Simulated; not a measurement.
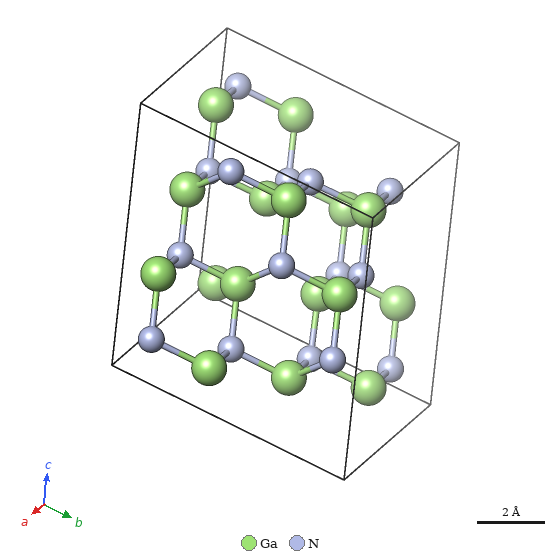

A ball-and-stick rendering, viewed slightly off an axis. The wireframe shows the supercell. The host is GaN, in a cell of 32 sites, and the cell carries a charge of +1.

How does this supercell depart from the perfect host?

A nitrogen vacancy. Around the empty site lie four Ga at about 2.0 Å.

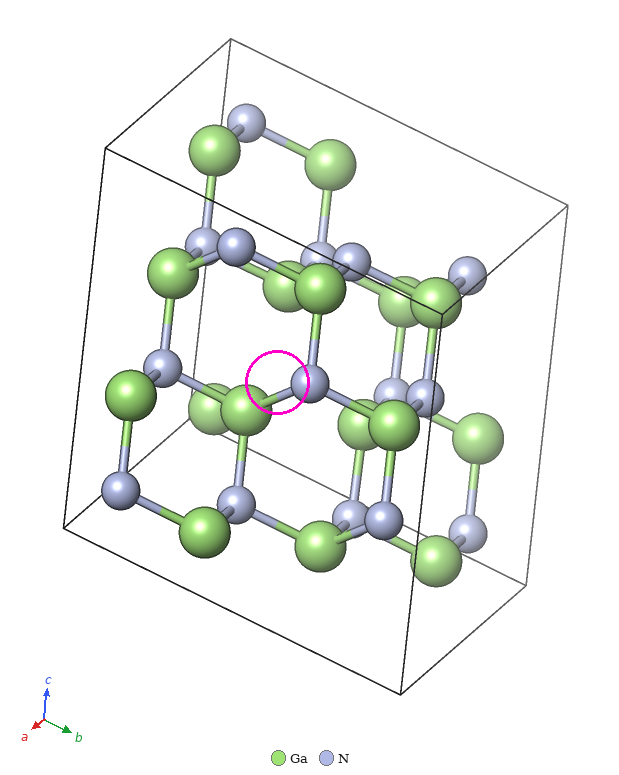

The same cell with a ring at the defect's site.

The atoms were relaxed in the host's cell with the program, DFT PBE, scalar-relativistic, plane waves, PAW.

Timing: the PBE relaxation behind this (31 atoms in its input) took 58 s of wall time on 4 threads of Arm Neoverse V1, with a peak memory of 1.4 GiB. The machine was shared, and the program was a development build.
